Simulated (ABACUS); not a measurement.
# Electronic-structure run, with input and output: ZrS₂ (part 2 of 2)

ZrS₂ (3 atoms in the cell); Kohn-Sham DFT of a periodic cell, LDA, PseudoDojo NC SR 0.4.1 LDA stringent, no spin polarisation (ABACUS 3.10.1); cutoff 966 eV, fermi-dirac of 0.05 eV. The structure derives from a Materials Project entry. It belongs to a series of runs on one base structure; here: bands on the converged density.

Geometry of the input (Å; fractional positions):
```
3.6914  0.0000  0.0000
-1.8457  3.1968  0.0000
0.0000  0.0000  6.0411
Zr 0.0000  0.0000  0.0000
S  0.3333  0.6667  0.2379
S  0.6667  0.3333  0.7621
```

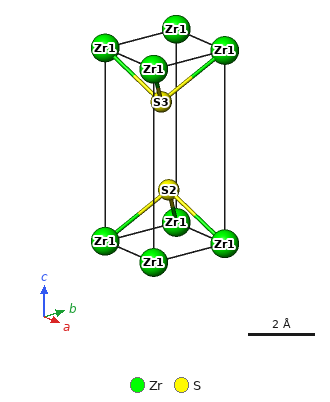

**Figure 1.** The structure as given in the input (ball-and-stick view of the cell of the calculation, seen slightly off an axis; atoms are numbered from 1 in the order of the input).

**What the program printed, continued**
```
 -------------------------------------------
                                 init_chg = file
 try to read charge from file
 Read in the charge density: OUT.ZrS2//ZrS2-CHARGE-DENSITY.restart

 PW ALGORITHM --------------- ION=   1  ELEC=   1--------------------------------

 k(1/93) Iter steps (avg)=14 threshold=1e-07

 k(2/93) Iter steps (avg)=15 threshold=1e-07
 k(3/93) Iter steps (avg)=16 threshold=1e-07
 k(4/93) Iter steps (avg)=15 threshold=1e-07

 k(5/93) Iter steps (avg)=16 threshold=1e-07
 k(6/93) Iter steps (avg)=16 threshold=1e-07
 k(7/93) Iter steps (avg)=14 threshold=1e-07
 k(8/93) Iter steps (avg)=16 threshold=1e-07
 k(9/93) Iter steps (avg)=18 threshold=1e-07
 k(10/93) Iter steps (avg)=19 threshold=1e-07
 k(11/93) Iter steps (avg)=19 threshold=1e-07
 k(12/93) Iter steps (avg)=18 threshold=1e-07
 k(13/93) Iter steps (avg)=20 threshold=1e-07
 k(14/93) Iter steps (avg)=20 threshold=1e-07
 k(15/93) Iter steps (avg)=20 threshold=1e-07
 k(16/93) Iter steps (avg)=20 threshold=1e-07
 k(17/93) Iter steps (avg)=19 threshold=1e-07

 k(18/93) Iter steps (avg)=20 threshold=1e-07
 k(19/93) Iter steps (avg)=18 threshold=1e-07
 k(20/93) Iter steps (avg)=18 threshold=1e-07

 k(21/93) Iter steps (avg)=19 threshold=1e-07
 k(22/93) Iter steps (avg)=18 threshold=1e-07

 k(23/93) Iter steps (avg)=16 threshold=1e-07
 k(24/93) Iter steps (avg)=17 threshold=1e-07
[... levels at 24 k points of this process ...]

 Density error is 0.00000000000
                          Error Threshold = 1.00000000000e-07
----------------------------------------------------------
     Energy           Rydberg                 eV
----------------------------------------------------------
 E_KohnSham     -145.8996011415      -1985.0659114514
 E_KS(sigma->0) -145.8996004359      -1985.0659018522
 E_Harris       -145.8996011415      -1985.0659114514
 E_band         -13.3769376841       -182.0025742947
 E_one_elec     -55.5224337868       -755.4214663280
 E_Hartree      35.4032099340        481.6853825926
 E_xc           -32.5632741520       -443.0460740030
 E_Ewald        -93.2171017257       -1268.2837345146
 E_entropy(-TS) -0.0000014111        -0.0000191984
 E_descf        0.0000000000         0.0000000000
 E_exx          0.0000000000         0.0000000000
 E_Fermi        0.4947445671         6.7313451668
----------------------------------------------------------

 charge density convergence is achieved
 final etot is -1985.0659115 eV
 EFERMI = 6.7313451668 eV

 STATE ENERGY(eV) AND OCCUPATIONS    NSPIN == 1
 1/24 kpoint (Cartesian) = 0.0000 0.0000 0.0000 (4855 pws)
       1       -42.5886      0.0215054
       2       -20.7009      0.0215054
       3       -20.5578      0.0215054
       4       -20.5578      0.0215054
       5       -6.28361      0.0215054
       6       -4.85752      0.0215054
       7        1.98662      0.0215054
       8        3.48239      0.0215054
       9        3.48239      0.0215054
      10        6.19322      0.0215049
      11        6.19322      0.0215049
      12        6.22236      0.0215046
      13        7.74501    3.37267e-11
      14        7.74501    3.37267e-11
      15        8.57050    2.27971e-18
      16        11.2355    1.62290e-41
      17        11.2355    1.62290e-41
      18        11.7029    1.41340e-45
      19        11.9849    5.01612e-48
      20        15.7094    2.23899e-80
      21        15.7094    2.23898e-80
      22        17.6872        0.00000

 2/24 kpoint (Cartesian) = 0.013545 0.0078202 0.0000 (4859 pws)
       1       -42.5881      0.0215054
       2       -20.6995      0.0215054
       3       -20.5641      0.0215054
       4       -20.5591      0.0215054
       5       -6.25761      0.0215054
       6       -4.86416      0.0215054
       7        2.02126      0.0215054
       8        3.45214      0.0215054
       9        3.49919      0.0215054
      10        5.99614      0.0215054
      11        6.10607      0.0215053
      12        6.24154      0.0215042
      13        7.79333    1.28316e-11
      14        7.84480    4.58312e-12
      15        8.59681    1.34677e-18
      16        11.0779    3.78802e-40
      17        11.2221    2.11915e-41
      18        11.8245    1.24075e-46
      19        12.2440    2.81760e-50
      20        15.6603    5.97319e-80
      21        15.8071    3.17223e-81
      22        17.6109        0.00000

 3/24 kpoint (Cartesian) = 0.027090 0.015640 0.0000 (4855 pws)
       1       -42.5869      0.0215054
       2       -20.6957      0.0215054
       3       -20.5824      0.0215054
       4       -20.5630      0.0215054
       5       -6.18146      0.0215054
       6       -4.88327      0.0215054
       7        2.12329      0.0215054
       8        3.37529      0.0215054
       9        3.54691      0.0215054
      10        5.52557      0.0215054
      11        5.90163      0.0215054
      12        6.27247      0.0215032
      13        7.84449    4.61225e-12
      14        8.08399    3.83372e-14
      15        8.68216    2.44332e-19
      16        10.8642    2.72304e-38
      17        11.1948    3.65920e-41
      18        12.1618    1.45934e-49
      19        12.7621    8.92232e-55
      20        15.5484    5.60927e-79
      21        16.0885    1.14113e-83
      22        17.3075        0.00000

 4/24 kpoint (Cartesian) = 0.040635 0.023461 0.0000 (4858 pws)
       1       -42.5849      0.0215054
       2       -20.6897      0.0215054
       3       -20.6107      0.0215054
       4       -20.5692      0.0215054
       5       -6.06083      0.0215054
       6       -4.91246      0.0215054
       7        2.28611      0.0215054
       8        3.28344      0.0215054
       9        3.61746      0.0215054
      10        4.94392      0.0215054
      11        5.66464      0.0215054
      12        6.25356      0.0215039
      13        7.82364    6.99890e-12
      14        8.36956    1.26833e-16
      15        8.82037    1.54007e-20
      16        10.7678    1.87388e-37
      17        11.1838    4.56176e-41
      18        12.6367    1.09436e-53
      19        13.3528    6.59365e-60
      20        15.4541    3.69483e-78
      21        16.5231    1.91739e-87
      22        16.7437        0.00000

 5/24 kpoint (Cartesian) = 0.054180 0.031281 0.0000 (4868 pws)
       1       -42.5824      0.0215054
       2       -20.6824      0.0215054
       3       -20.6459      0.0215054
       4       -20.5768      0.0215054
       5       -5.90545      0.0215054
       6       -4.94750      0.0215054
       7        2.49380      0.0215054
       8        3.21016      0.0215054
       9        3.69737      0.0215054
      10        4.34554      0.0215054
      11        5.44585      0.0215054
      12        6.13162      0.0215052
      13        7.74886    3.12270e-11
      14        8.64203    5.45200e-19
      15        8.99213    4.96193e-22
      16        10.8311    5.28102e-38
      17        11.2199    2.21618e-41
      18        13.1439    4.29889e-58
      19        13.8877    1.48929e-64
      20        15.4819    2.11714e-78
      21        16.0592    2.04867e-83
      22        17.0578        0.00000

 6/24 kpoint (Cartesian) = 0.067725 0.039101 0.0000 (4864 pws)
       1       -42.5797      0.0215054
       2       -20.6872      0.0215054
       3       -20.6715      0.0215054
       4       -20.5853      0.0215054
       5       -5.73003      0.0215054
       6       -4.98177      0.0215054
       7        2.69889      0.0215054
       8        3.19194      0.0215054
       9        3.76922      0.0215054
      10        3.80109      0.0215054
      11        5.27307      0.0215054
      12        5.89657      0.0215054
      13        7.65251    2.14499e-10
      14        8.87217    5.46463e-21
      15        9.18276    1.09610e-23
      16        11.0350    8.94115e-40
      17        11.3178    3.12584e-42
      18        13.5136    2.64855e-61
      19        14.2719    6.85442e-68
      20        15.3160    5.85592e-77
      21        15.8156    2.67666e-81
      22        17.3747        0.00000

[... levels at 18 further k points ...]

 --------------------------------------------
 !FINAL_ETOT_IS -1985.065911451405 eV
 --------------------------------------------

 Output bands in file: OUT.ZrS2/BANDS_1.dat
```

**Standard output**
```
ABACUS v3.10.1

               Atomic-orbital Based Ab-initio Computation at UStc

 dft_functional readin is: pz
 dft_functional in pseudopot file is: SLAPWNOGXNOGC
 Please make sure this is what you need
 dft_functional readin is: pz
 dft_functional in pseudopot file is: SLAPWNOGXNOGC
 Please make sure this is what you need

%%%%%%%%%%%%%%%%%%%%%%%%%%%%%%%%%%%%%%%%%%%%%%%%%%%%%%%%%%%%%%%%%%%%%%%%%%%%%%%%%%%%%%%%%%%%%%%%%%%%%%%%%
 Warning: the number of valence electrons in pseudopotential > 4 for Zr: [Kr] 4d2 5s2
 Pseudopotentials with additional electrons can yield (more) accurate outcomes, but may be less efficient.
 If you're confident that your chosen pseudopotential is appropriate, you can safely ignore this warning.
%%%%%%%%%%%%%%%%%%%%%%%%%%%%%%%%%%%%%%%%%%%%%%%%%%%%%%%%%%%%%%%%%%%%%%%%%%%%%%%%%%%%%%%%%%%%%%%%%%%%%%%%%

 UNIFORM GRID DIM        : 40 * 40 * 64
 UNIFORM GRID DIM(BIG)   : 40 * 40 * 64
 ---------------------------------------------------------
 ---------------------------------------------------------
 SPIN    KPOINTS         PROCESSORS  THREADS
 1       93              4           4
 ---------------------------------------------------------
 Use plane wave basis
 ---------------------------------------------------------
 ELEMENT NATOM       XC
 Zr      1
 S       2
 ---------------------------------------------------------
 Initial plane wave basis and FFT box
 ---------------------------------------------------------
 -------------------------------------------
 NONSELF-CONSISTENT :
 -------------------------------------------
 START CHARGE      : file
 ITER       ETOT/eV          EDIFF/eV         DRHO
 DA1     -1.98506591e+03   0.00000000e+00   0.0000e+00
```

**Summary**

```csv
quantity,value
outcome,converged
space group (tolerance 0.01 Å),P-3m1 (164)
electrons treated,24
Fermi energy of the self-consistent step,6.720 eV
gap on the band path,0.90 eV
```

Hardware: 4 MPI ranks of AMD EPYC 9R45 (Zen 5). The host was shared with other jobs.
